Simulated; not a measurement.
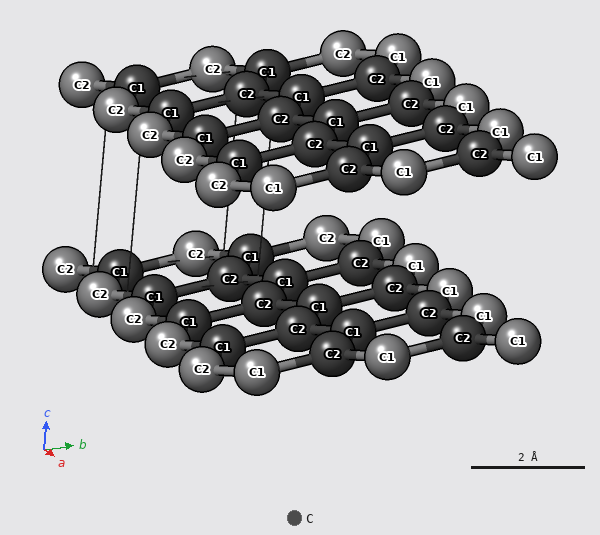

The structure as given in the input (ball-and-stick view of the reduced cell, repeated 4 × 2 × 1, seen slightly off an axis; neighbours outside the cell are drawn fainter; atoms are numbered from 1 in the order of the input). Near neighbours in the crystal (not all of them lie inside the picture): C has 3 C at 1.42 Å.

## From C to Si

System: C (C2/m, 2 atoms in the cell).
Method of run A: DFT PBE+D3(BJ), scalar-relativistic, plane waves, PAW, no spin polarisation.
System of run B: Si (2 atoms in the cell).

On run A: The structure derives from a Materials Project entry. On run B: The structure was made by swapping elements on the sites of another compound; it need not be a known phase. It belongs to a series of runs on one base structure; here: C -> Si on all its sites. Text and figures count atoms from 1; the logs count them from 0 in places.

**Input file, run A**
```yaml
crystal:
  lattice:
    - [2.1273203072, -1.22828244, 0.0]
    - [2.1273203072, 1.22828244, 0.0]
    - [-1.3790696309, 0.0, 3.5028300786]
  atoms:
    - { symbol: C, position: [0.83335553, 0.83335553, 9.304e-05] }
    - { symbol: C, position: [0.16664447, 0.16664447, 0.99990696] }
basis:
  ecutwfc: 420
kpoints:
  mp_grid: { grid: [8, 8, 6] }
hamiltonian:
  xc: pbe
  dispersion: d3bj
scf:
  occupations: { method: gaussian, width: 0.1 }
output:
  forces: true
  stress: true
  eigenvalues: true
```

Command:
```bash
dft run input.yaml --threads 1 --pin off --max-ram 2560MiB --backend cpu --events-out ev --progress --plain --runs-dir out
```

Hardware: 1 thread of Intel Xeon (Granite Rapids), 128 GiB of memory available, shared host.

**Output, shortened to warnings, some set-up lines, iterations and results (run A)**
```
Basis set: ecut = 420 eV, 359 PW (Γ), exchange–correlation on 36×36×54 points (8 copies of the dense FFT grid, shifted against one another)
Symmetry: 4 space group operations
k-points: 114 of 384
Initial density: superposition of atomic densities (neutral atoms: chi_scale 0, normalization atom), corrected by the library's trained network
[...]
SCF iter   1: F=—  HF=-502.166224 eV  |F-HF|=—  |Δ(HF+E_count)|=         —  Δρ=2.61e-3  dr2=1.39e-3  ethr=1.77e-3  ⟨swp⟩=3.9  Hψ=5931  notcnv=0
SCF iter   2: F=—  HF=-502.166399 eV  |F-HF|=—  |Δ(HF+E_count)|=   1.75e-4  Δρ=1.10e-3  dr2=1.42e-4  ethr=1.73e-5  ⟨swp⟩=2.0  Hψ=2146  notcnv=0
SCF iter   3: F=—  HF=-502.166490 eV  |F-HF|=—  |Δ(HF+E_count)|=   9.08e-5  Δρ=2.46e-4  dr2=2.49e-6  ethr=1.78e-6  ⟨swp⟩=2.4  Hψ=1366  notcnv=0
SCF iter   4: F=—  HF=-502.166492 eV  |F-HF|=—  |Δ(HF+E_count)|=   2.45e-6  Δρ=4.49e-5  dr2=1.59e-7  ethr=3.11e-8  ⟨swp⟩=2.1  Hψ=1325  notcnv=0
SCF iter   5: F=-502.166492 eV  HF=-502.166492 eV  |F-HF|=1.39e-9  |Δ(HF+E_count)|=   2.56e-7  Δρ=3.60e-6  dr2=7.63e-10  ethr=1.98e-9  ⟨swp⟩=2.1  Hψ=1338  notcnv=0
SCF iter   6: F=-502.166492 eV  HF=-502.166492 eV  |F-HF|=2.73e-12  |Δ(HF+E_count)|=   1.37e-9  Δρ=3.70e-7  dr2=1.35e-11  ethr=9.54e-12  ⟨swp⟩=1.5  Hψ=2843  notcnv=0
SCF 1 converged in 6 iterations: F = -502.166492 eV  dr2 = 1.35e-11
SCF converged after 6 iterations
Free energy (F): -502.166492 eV
Harris-Foulkes:  -502.166492 eV  (|F-HF|=2.73e-12)
Internal energy: -502.166492 eV  (E = F + TS)
E sigma→0 (E₀):  -502.166492 eV
Fermi energy:    6.660386 eV
--- Per-component energies (eV) ---
  E_band       = -20.649403
  E_kinetic    = 182.438043
  E_local      = -330.417682  (includes V_loc(G=0)·N_el)
  E_nonlocal   = 54.759174
  E_hartree    = 102.667952
  E_xc         = -96.171905
  E_vxc        = -119.081834  (∫ρ·V_xc dr)
  E_paw        = -198.750216  (= ΣΔE_a)
  E_vpaw       = -13.682972  (= ΣTr[D̂ρ^β])
  E_aug_tail   = 0.000016  (compensation charges beyond the density's cutoff)
  E_ewald      = -216.394690
  E_disp       = -0.297185  (pairwise vdW)
  E_smearing   = -0.000000  (= −TS)
  E_closure    = 0.000000  (closes the sum)
  Σ components = -502.166492   (vs F -502.166492, Δ=0.00e0)
--- Forces (eV/Å), atoms counted from 1 ---
  atom   1  C      0.00523660    -0.00000000    -0.00365160
  atom   2  C     -0.00523660     0.00000000     0.00365160
  max |Σ_I F_I| component: 4.34e-19 eV/Å
--- Stress (GPa, compression-positive) ---
        4.551930      -0.000000      -0.032792
       -0.000000       4.522220       0.000000
       -0.032792       0.000000      -1.079895
  P = ⅓ Tr σ = 2.6648 GPa (26.648 kbar)
```

The input of run B differs as follows (lines with − go, lines with + come):
```diff
-    - [2.1273203072, -1.22828244, 0.0]
-    - [2.1273203072, 1.22828244, 0.0]
-    - [-1.3790696309, 0.0, 3.5028300786]
+    - [2.7083564621, -1.5636784958, -0.0136917275]
+    - [2.7083564621, 1.5636784958, -0.0136917275]
+    - [-1.7782803693, 0.0, 4.2897180065]
-    - { symbol: C, position: [0.83335553, 0.83335553, 9.304e-05] }
-    - { symbol: C, position: [0.16664447, 0.16664447, 0.99990696] }
+    - { symbol: Si, position: [0.833371533, 0.833371533, 0.0001140593] }
+    - { symbol: Si, position: [0.166628467, 0.166628467, 0.9998859407] }
-  mp_grid: { grid: [8, 8, 6] }
+  mp_grid: { grid: [6, 6, 4] }
```

What does this change do to the results?

The total energies belong to different systems, so their difference says nothing on which is more stable or more accurate. The gap on the mesh goes from 1.65 to 0.16 eV. The pressure goes from 2.66 to 115.98 GPa. The largest force goes from 0.006 to 0.052 eV/Å. The volume per atom goes from 9.15 to 18.13 Å³. The number of SCF iterations is the same. The irreducible k-points go from 114 to 47. The plane waves at Γ go from 359 to 705.

**Output, shortened to warnings, some set-up lines, iterations and results (run B)**
```
Basis set: ecut = 420 eV, 705 PW (Γ), exchange–correlation on 48×48×64 points (8 copies of the dense FFT grid, shifted against one another)
Symmetry: 4 space group operations
k-points: 47 of 144
Initial density: superposition of atomic densities (neutral atoms: chi_scale 0, normalization atom), corrected by the library's trained network
[...]
SCF iter   1: F=—  HF=-1263.491440 eV  |F-HF|=—  |Δ(HF+E_count)|=         —  Δρ=4.82e-3  dr2=5.71e-3  ethr=1.77e-3  ⟨swp⟩=6.1  Hψ=3646  notcnv=0
SCF iter   2: F=—  HF=-1263.491223 eV  |F-HF|=—  |Δ(HF+E_count)|=   2.17e-4  Δρ=1.95e-3  dr2=8.03e-4  ethr=7.14e-5  ⟨swp⟩=1.9  Hψ=861  notcnv=0
SCF iter   3: F=—  HF=-1263.491760 eV  |F-HF|=—  |Δ(HF+E_count)|=   5.37e-4  Δρ=3.08e-4  dr2=2.32e-5  ethr=1.00e-5  ⟨swp⟩=2.9  Hψ=585  notcnv=0
SCF iter   4: F=—  HF=-1263.491809 eV  |F-HF|=—  |Δ(HF+E_count)|=   4.90e-5  Δρ=2.80e-5  dr2=1.83e-7  ethr=2.90e-7  ⟨swp⟩=2.3  Hψ=556  notcnv=0
SCF iter   5: F=-1263.491809 eV  HF=-1263.491809 eV  |F-HF|=9.56e-9  |Δ(HF+E_count)|=   7.88e-7  Δρ=6.45e-6  dr2=2.30e-8  ethr=2.28e-9  ⟨swp⟩=2.1  Hψ=563  notcnv=0
SCF iter   6: F=-1263.491809 eV  HF=-1263.491809 eV  |F-HF|=5.56e-10  |Δ(HF+E_count)|=   2.85e-9  Δρ=9.52e-7  dr2=2.31e-10  ethr=2.88e-10  ⟨swp⟩=2.6  Hψ=1417  notcnv=0
SCF 1 converged in 6 iterations: F = -1263.491809 eV  dr2 = 2.31e-10
SCF converged after 6 iterations
Free energy (F): -1263.491809 eV
Harris-Foulkes:  -1263.491809 eV  (|F-HF|=5.56e-10)
Internal energy: -1263.489880 eV  (E = F + TS)
E sigma→0 (E₀):  -1263.490845 eV
Entropy (-TS):   -0.001930 eV (-0.965 meV/atom)
Fermi energy:    6.532473 eV
--- Per-component energies (eV) ---
  E_band       = 5.558110
  E_kinetic    = 102.132712
  E_local      = -158.242176  (includes V_loc(G=0)·N_el)
  E_nonlocal   = 69.372244
  E_hartree    = 51.890220
  E_xc         = -119.298230
  E_vxc        = -104.439967  (∫ρ·V_xc dr)
  E_paw        = -1028.518807  (= ΣΔE_a)
  E_vpaw       = -7.045120  (= ΣTr[D̂ρ^β])
  E_aug_tail   = 0.000014  (compensation charges beyond the density's cutoff)
  E_ewald      = -180.163476
  E_disp       = -0.662381  (pairwise vdW)
  E_smearing   = -0.001930  (= −TS)
  E_closure    = 0.000000  (closes the sum)
  Σ components = -1263.491809   (vs F -1263.491809, Δ=0.00e0)
--- Forces (eV/Å), atoms counted from 1 ---
  atom   1  Si    -0.00700769     0.00000000     0.05189515
  atom   2  Si     0.00700769    -0.00000000    -0.05189515
  max |Σ_I F_I| component: 6.94e-18 eV/Å
--- Stress (GPa, compression-positive) ---
      176.207877       0.000000      -0.909989
        0.000000     176.093320       0.000000
       -0.909989       0.000000      -4.355800
  P = ⅓ Tr σ = 115.9818 GPa (1159.818 kbar)
```

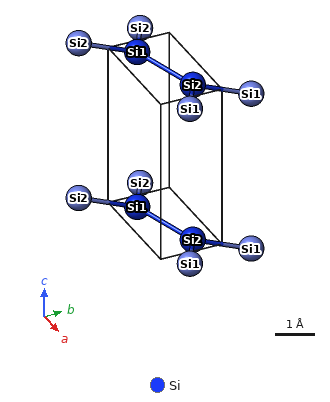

The input structure of run B (ball-and-stick view of the reduced cell, seen at an oblique angle; neighbours outside the cell are drawn fainter; atoms are numbered from 1 in the order of the input).

**The two runs side by side**

```tsv
quantity	run A	run B
outcome	converged	converged
free energy per atom (eV)	−251.0832	−631.7459
energy per atom, smearing taken to zero (eV)	−251.0832	−631.7454
gap on the mesh (eV)	1.65	0.16
pressure (GPa)	2.66	115.98
volume per atom (Å³)	9.15	18.13
largest force (eV/Å)	0.006	0.052
SCF iterations	6	6
irreducible k-points	114	47
plane waves at Γ	359	705
wall time (shared host)	0.54 s	0.57 s
```
